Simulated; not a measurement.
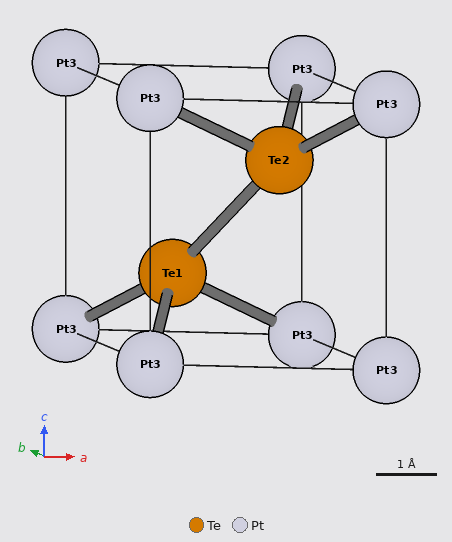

Figure 1. The structure (ball-and-stick view of the cell of the calculation, seen slightly off an axis; atoms are numbered from 1 in the order of the input).

## PtTe₂: single-point calculation

PtTe₂ (3 atoms in the cell), computed with DFT PBEsol, scalar-relativistic, plane waves, PAW, PAW set soft_1, no spin polarisation.

The structure derives from an entry of the Crystallography Open Database. Figures and captions count atoms from 1; the log counts them from 0 in places.

Input file
```yaml
crystal:
  lattice:
    - [4.0346246932, 0.0, 0.0]
    - [-2.0173123466, 3.494087479, 0.0]
    - [0.0, 0.0, 4.5429874045]
  atoms:
    - { symbol: Te, position: [0.3333333333, 0.6666666667, 0.2620275194] }
    - { symbol: Te, position: [0.6666666667, 0.3333333333, 0.7379724806] }
    - { symbol: Pt, position: [0.0, 0.0, 0.0] }
basis:
  ecutwfc: 420
kpoints:
  mp_grid: { grid: [12, 12, 8] }
hamiltonian:
  xc: pbesol
  pseudopotentials: { kind: paw, paw: { folder: soft_1 } }
scf:
  occupations: { method: gaussian, width: 0.15 }
output:
  forces: true
  stress: true
  eigenvalues: true
  write_density: true
  write_potential: true
  elf: true
  volumetric_format: npy
```

Run on 1 thread of AMD EPYC (Zen 5), 64 GiB of memory available, shared host.

Launch command:
```bash
dft run input.yaml --threads 1 --pin off --max-ram 2048MiB --backend cpu --events-out ev --progress --plain --runs-dir out
```

The program's output
```
Warning: [file] the record states the generating functional pbe (its physics header spells it `PBE`), which answers neither for hamiltonian.xc's functional nor for the pbesol family's — results may be inconsistent (PPs are generated against a specific XC)
Warning: [file] the record states the generating functional pbe (its physics header spells it `PBE`), which answers neither for hamiltonian.xc's functional nor for the pbesol family's — results may be inconsistent (PPs are generated against a specific XC)
Engine: dft, x86_64-unknown-linux-gnu
Pseudopotentials: kind: paw
Pseudopotential: Te, paw, valence charge 16, recommended cutoff 420 eV (normal), [file]
Pseudopotential: Pt, paw, valence charge 18, recommended cutoff 420 eV (normal), [file]
Functional definition: PBEsol
  exchange = pbesol_x
  correlation = pbesol_c
Crystal: 3 atoms, lattice volume = 64.044 Å³
Basis set: ecut = 420 eV, 1263 PW (Γ), exchange–correlation on 54×54×64 points (8 copies of the dense FFT grid, shifted against one another)
Bands: 30, of which v1, the nominal top of the filled ones, is band 25 counted from 1 (24 counted from 0)
Symmetry: 12 space group operations
Space group: P-3m1 (ITA 164), of the structure as read, at distance tolerance 4.0e-5 Å
k-points: 131 of 1152
Non-local potential: Te, projectors of the file, l = 0: 2, l = 1: 2, l = 2: 2, l = 3: 1
Non-local potential: Pt, projectors of the file, l = 0: 3, l = 1: 2, l = 2: 2, l = 3: 1
PAW form: soft (Blöchl's): semilocal exchange-correlation on the pseudo side does not see the compensation charge
PAW frozen core: Te, regenerated for the run's functional, and the local potential with it (the file was generated under x = pbe(κ = 0.804, μ = 0.2195149727645171), c = pbe(β = 0.06672455060314922))
PAW frozen core: Pt, regenerated for the run's functional, and the local potential with it (the file was generated under x = pbe(κ = 0.804, μ = 0.2195149727645171), c = pbe(β = 0.06672455060314922))
PAW one-centre angular grid: Te, 590 points (default); XC on 64 Gauss nodes
PAW one-centre angular grid: Pt, 590 points (default); XC on 64 Gauss nodes
Initial density: superposition of atomic densities (chi_scale 0.1, normalization cell, long waves kept (reshape's long-wave potential 0.00 eV rms))
Initial wavefunctions: pseudopotential atomic-orbital guess
Functional: x = pbesol(κ = 0.804, μ = 0.12345679012345678), c = pbesol(β = 0.046)
SCF iter   1: F=—  HF=-26190.371438 eV  |F-HF|=—  |Δ(HF+E_count)|=         —  Δρ=7.98e-2  dr2=5.18e0  ethr=3.10e-3  ⟨swp⟩=7.2  Hψ=18036  notcnv=0
preconditioner: auto → Kerker (q_TF=auto, 2.618 Å⁻¹)  [metal: Δε(μ)=0.025 eV  Ē_g=9.513 eV  σ=0.150 eV  W_gap=0.09  n_scr=20 (ndim 8)  ℏωp=21.8 eV  f_vac=0.000  D(μ)=0.39/eV (n_scr^D=0)]
SCF iter   2: F=—  HF=-26189.392471 eV  |F-HF|=—  |Δ(HF+E_count)|=   9.79e-1  Δρ=1.86e-2  dr2=1.03e-1  ethr=3.10e-3  ⟨swp⟩=3.0  Hψ=9327  notcnv=0  defer=74
SCF iter   3: F=—  HF=-26189.400034 eV  |F-HF|=—  |Δ(HF+E_count)|=   7.56e-3  Δρ=9.80e-3  dr2=3.29e-2  ethr=2.05e-4  ⟨swp⟩=1.1  Hψ=4404  notcnv=0  defer=71
SCF iter   4: F=—  HF=-26189.402314 eV  |F-HF|=—  |Δ(HF+E_count)|=   2.28e-3  Δρ=2.21e-3  dr2=2.45e-3  ethr=6.58e-5  ⟨swp⟩=1.0  Hψ=3857  notcnv=0  defer=71
SCF iter   5: F=—  HF=-26189.402100 eV  |F-HF|=—  |Δ(HF+E_count)|=   2.14e-4  Δρ=4.01e-4  dr2=1.42e-4  ethr=4.91e-6  ⟨swp⟩=2.1  Hψ=5436  notcnv=0  defer=71
SCF iter   6: F=—  HF=-26189.402088 eV  |F-HF|=—  |Δ(HF+E_count)|=   1.22e-5  Δρ=1.48e-4  dr2=2.29e-5  ethr=2.85e-7  ⟨swp⟩=2.8  Hψ=6734  notcnv=0  defer=71
SCF iter   7: F=—  HF=-26189.402088 eV  |F-HF|=—  |Δ(HF+E_count)|=   4.62e-7  Δρ=4.21e-5  dr2=1.79e-6  ethr=4.58e-8  ⟨swp⟩=2.3  Hψ=5272  notcnv=0  defer=71
SCF iter   8: F=—  HF=-26189.402088 eV  |F-HF|=—  |Δ(HF+E_count)|=   1.86e-7  Δρ=1.18e-5  dr2=1.61e-7  ethr=3.59e-9  ⟨swp⟩=2.0  Hψ=5144  notcnv=0  defer=71
SCF iter   9: F=-26189.402088 eV  HF=-26189.402088 eV  |F-HF|=5.32e-9  |Δ(HF+E_count)|=   1.43e-8  Δρ=4.15e-6  dr2=1.69e-8  ethr=2.00e-10  ⟨swp⟩=12.8  Hψ=28764  notcnv=0
SCF 1 converged in 9 iterations: F = -26189.402088 eV  dr2 = 1.69e-8
  greatest PAW one-centre occupation: 1.000 electrons in one spin orbital (limit 2), on the Pt atom at site 2 (counted from 0), in its partial waves of l = 0
SCF converged after 9 iterations
Free energy (F): -26189.402088 eV
Harris-Foulkes:  -26189.402088 eV  (|F-HF|=5.32e-9)
Internal energy: -26189.392256 eV  (E = F + TS)
E sigma→0 (E₀):  -26189.397172 eV
Entropy (-TS):   -0.009831 eV (-3.277 meV/atom)
Fermi energy:    16.481409 eV
--- Per-component energies (eV) ---
  E_band       = -583.884662
  E_kinetic    = 952.469403
  E_local      = -4617.918292  (includes V_loc(G=0)·N_el)
  E_nonlocal   = 343.663200
  E_hartree    = 2166.316464
  E_xc         = -479.584754
  E_vxc        = -482.018889  (∫ρ·V_xc dr)
  E_paw        = -18533.351971  (= ΣΔE_a)
  E_vpaw       = -1112.719755  (= ΣTr[D̂ρ^β])
  E_aug_tail   = 0.001307  (compensation charges beyond the density's cutoff)
  E_ewald      = -6022.024269
  E_core_change = 1.036654  (= ΣΔE_core)
  E_smearing   = -0.009831  (= −TS)
  E_closure    = 0.000000  (closes the sum)
  Σ components = -26189.402088   (vs F -26189.402088, Δ=0.00e0)
--- Forces (eV/Å), atoms counted from 1 ---
  atom   1  Te     0.00000000    -0.00000000     1.26377389
  atom   2  Te    -0.00000000     0.00000000    -1.26377389
  atom   3  Pt     0.00000000     0.00000000     0.00000000
  max |Σ_I F_I| component: 0.00e0 eV/Å
--- Stress (GPa, compression-positive) ---
       13.775748       0.000000       0.000000
        0.000000      13.775748      -0.000000
        0.000000       0.000000      17.089947
  P = ⅓ Tr σ = 14.8805 GPa (148.805 kbar)
--- Band table (eV; the first three rows and the last of 131) ---
  k-point 0: bands = ["-83.1535", "-37.3852", "-37.3852", "-37.1404", "-21.3183", "-21.3183", "-21.2904", "-21.2841", "-21.2841", "-21.2834", "-21.2834", "-21.2686", "-21.2579", "-21.2579", "1.1336", "6.3063", "9.1116", "9.6553", "9.6553", "12.1963", "12.1963", "13.7978", "15.5754", "15.5754", "17.0106", "17.0106", "18.0143", "18.4998", "20.7369", "22.2770"]
  k-point 1: bands = ["-83.1535", "-37.3852", "-37.3852", "-37.1404", "-21.3176", "-21.3176", "-21.2896", "-21.2882", "-21.2882", "-21.2797", "-21.2797", "-21.2691", "-21.2583", "-21.2583", "1.2385", "5.7891", "9.6463", "9.6847", "9.6847", "12.1738", "12.1738", "13.8242", "15.3821", "15.3821", "17.2743", "17.2743", "17.9538", "18.2995", "21.0017", "22.1014"]
  k-point 2: bands = ["-83.1535", "-37.3852", "-37.3852", "-37.1405", "-21.3156", "-21.3156", "-21.2929", "-21.2929", "-21.2875", "-21.2759", "-21.2759", "-21.2707", "-21.2595", "-21.2595", "1.5479", "4.8119", "9.7578", "9.7578", "10.6568", "12.1254", "12.1254", "13.9069", "15.0115", "15.0115", "16.8868", "17.8686", "17.8686", "19.0874", "21.4490", "21.6705"]
  k-point 130: bands = ["-83.1535", "-37.3875", "-37.3875", "-37.1402", "-21.3041", "-21.2964", "-21.2964", "-21.2844", "-21.2820", "-21.2820", "-21.2797", "-21.2747", "-21.2696", "-21.2696", "4.0990", "4.0990", "9.1999", "9.1999", "9.7764", "11.5352", "12.0431", "12.0431", "12.6853", "13.3804", "13.3804", "19.9813", "19.9813", "22.3526", "22.7589", "24.3380"]
```

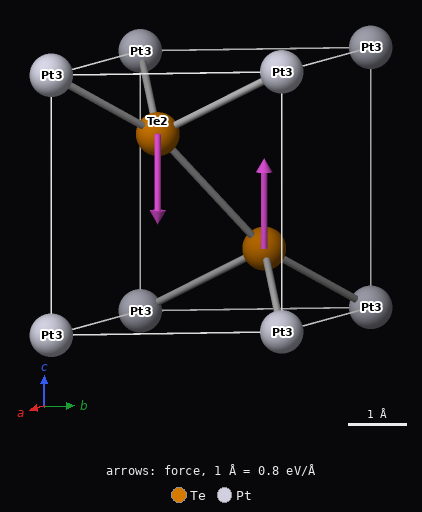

Figure 2. Forces on the atoms as pink arrows (ball-and-stick view of the cell of the calculation, seen at an oblique angle; atoms are numbered from 1 in the order of the input). The largest act on Te1, Te2 (1.26 eV/Å). The geometry is not a stationary point of this energy.

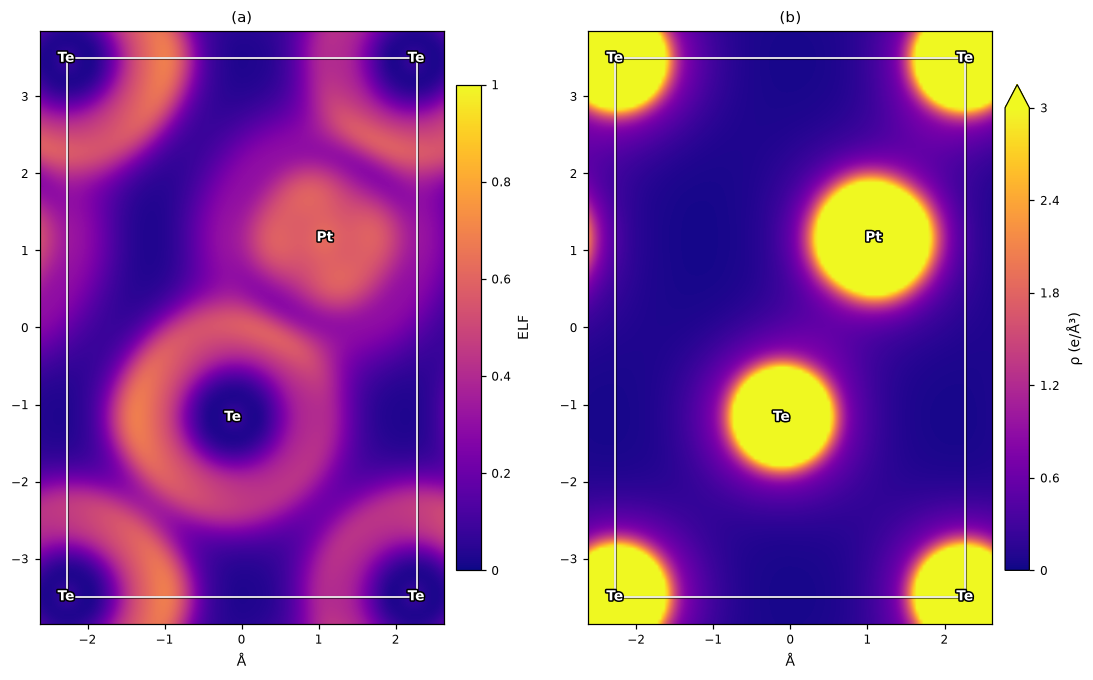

Figure 3. (a) ELF; (b) valence electron density on the (110) plane of the conventional cell. Te–Pt (2.62 Å): ρ is about 0.55 e/Å³ halfway; the ELF is about 0.50 at the midpoint. Te–Te (3.18 Å): ρ at the midpoint is about 0.22 e/Å³; the ELF peaks at about 0.55 in the valence shell of Te, 1.2 Å from its nucleus, and drops to about 0.35 between the two atoms. Away from the nuclei the density in this plane falls to 0.04 e/Å³ at its lowest. The strong features right at Pt lie inside the PAW spheres (semicore, d or f shells) and say nothing about bonding. The fields are those of the smooth PAW valence density.

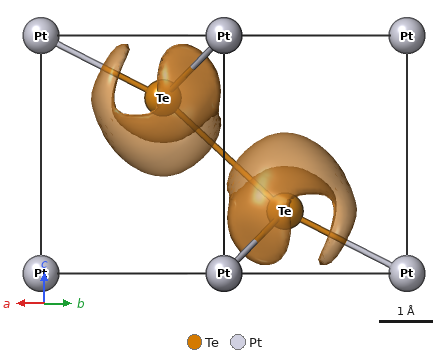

Figure 4. Isosurface of the electron localisation function at 0.5 (orange), seen along [110]. Only the valence region is drawn (cores and ρ < 0.01 e/Å³ removed). Sticks mark near contacts. The outline is the cell set on symmetry axes. Values along the shortest contacts: Te–Pt (2.62 Å): the ELF is about 0.50 at the midpoint. Te–Te (3.18 Å): the ELF peaks at about 0.55 in the valence shell of Te, 1.2 Å from its nucleus, and drops to about 0.35 between the two atoms.

Results in brief

```json
{"quantity": "outcome", "value": "converged"}
{"quantity": "space group (tolerance 0.01 Å)", "value": "P-3m1 (164)"}
{"quantity": "electrons treated", "value": "50"}
{"quantity": "free energy", "value": "−26189.4021 eV"}
{"quantity": "Fermi energy", "value": "16.481 eV"}
{"quantity": "gap on the k-point mesh", "value": "none (metallic)"}
{"quantity": "pressure", "value": "14.88 GPa"}
{"quantity": "largest force (length of the vector)", "value": "1.264 eV/Å"}
{"quantity": "wall time", "value": "5.4 s"}
{"quantity": "peak memory", "value": "0.51 GiB"}
```

Warnings of the run: the PAW datasets were made with another functional. Spin–orbit coupling is left out, which matters for Pt. The cell is under a pressure of 14.9 GPa at this level, so it is not at its equilibrium volume.
